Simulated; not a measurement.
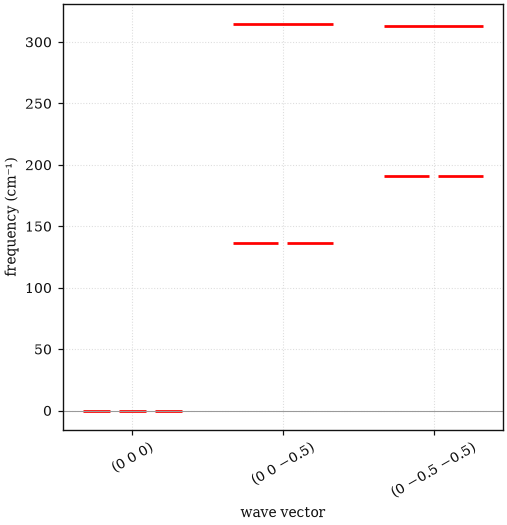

Plotted: phonon frequencies at several wave vectors (in fractions of the reciprocal vectors of the given cell) for Al, space group Fm-3m (No. 225). Imaginary frequencies are drawn as negative.

Structure:
```
CELL_PARAMETERS angstrom
0.00000 2.02153 2.02153
2.02153 0.00000 2.02153
2.02153 2.02153 0.00000
ATOMIC_POSITIONS crystal
Al 0.00000 0.00000 0.00000
```

How it was computed, with an electronic-structure code: harmonic phonon frequencies at the irreducible points of a q mesh with atoms at rest in the given cell, q in fractions of the reciprocal cell vectors, no long-range term at q = 0, imaginary frequencies are negative, the first points where there are many; plane waves with PAW datasets. Level: PBEsol, no spin polarisation.

wave cutoff 420 eV; k mesh 20×20×20; occupations Fermi–Dirac; smearing width 0.15 eV; volume relative to the relaxed cell 1.02; phonon method linear response; q mesh 2×2×2.

What do the frequencies say about stability?

Answer. No frequency is imaginary, so the structure is stable to these displacements at the wave vectors computed.

What is the highest frequency?

Answer. The highest mode among the wave vectors computed lies at 315.0 cm⁻¹, at (0 0 −0.5).

Note: levels loosely converged; metal sensitive to the k mesh.

Cost: the PBEsol phonon run behind this took 38 s of wall time on one thread of Intel Xeon Platinum 8175M (Skylake/Cascade Lake), with a peak memory of 0.8 GiB. Launch command: `dft run input.yaml --threads 1 --pin off --max-ram 3072MiB --backend cpu --events-out ev --progress --plain --runs-dir out`. The host was shared, so the time is rough. The program was a development build.
